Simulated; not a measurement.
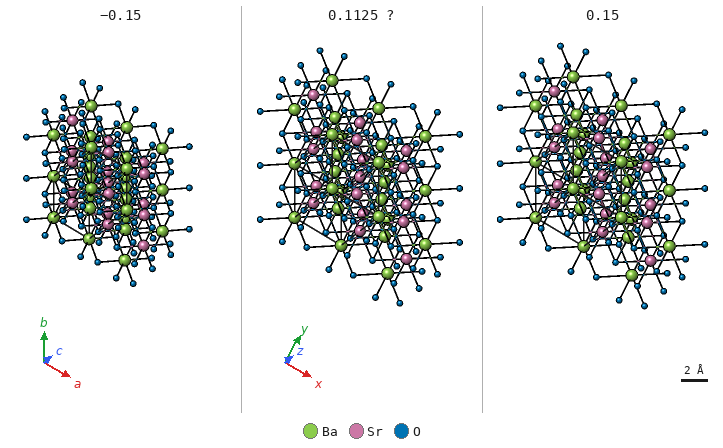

Crystalline BaSrO2 (R-3m): the cell is strained equally along x and y, with the atoms kept at their fractional coordinates. x, y and z are the Cartesian axes of the input. The picture is a ball-and-stick view of the conventional cell (3 times the calculation's cell), repeated 2 × 2 × 1 with one cell outlined, seen along the c axis, with a slight tilt. Lengths and directions refer to the drawn axes.

Method: DFT LDA, scalar-relativistic, plane waves, PAW. Set-up: plane-wave cutoff 420 eV; k-point mesh 6 × 6 × 6; occupations gaussian; smearing width 0.05 eV; no spin polarisation. Energies (free energies at the smearing named) are counted from the cell as listed in its source, which wasn't relaxed.

```tsv
strain	energy change (meV/atom)
−0.1500	355
−0.1125	122
−0.0750	0
−0.0375	−35
0.0000	0
0.0375	90
0.0750	221
0.1125	?
0.1312	473
0.1500	567
```

Q: One row is withheld. What is its energy?

A: A straight line between the two neighbours gives 389 meV/atom. A cubic through the four nearest rows (0.0375, 0.0750, 0.1312, 0.1500) gives, with Lagrange weights, (−0.0665)(90) + (0.3327)(221) + (1.0653)(473) + (−0.3316)(567) = 383 meV/atom. The calculation gives 383 meV/atom, so the cubic is right to the digits shown and the straight line 6 meV/atom too high, as the curve bends upwards here.

The whole profile:

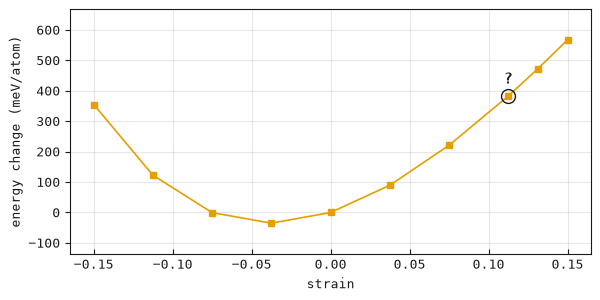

Timing: 10 of the runs behind this (LDA single point; inputs of 4 atoms) took 2.7 to 4.5 s of wall time each (median 3.3 s), on one thread of Intel Xeon Platinum 8375C (Ice Lake). Launch command: `dft run input.yaml --threads 1 --pin off --max-ram 1228MiB --backend cpu --events-out ev --progress --plain --runs-dir out`. The hosts were shared, and the program was a development build.
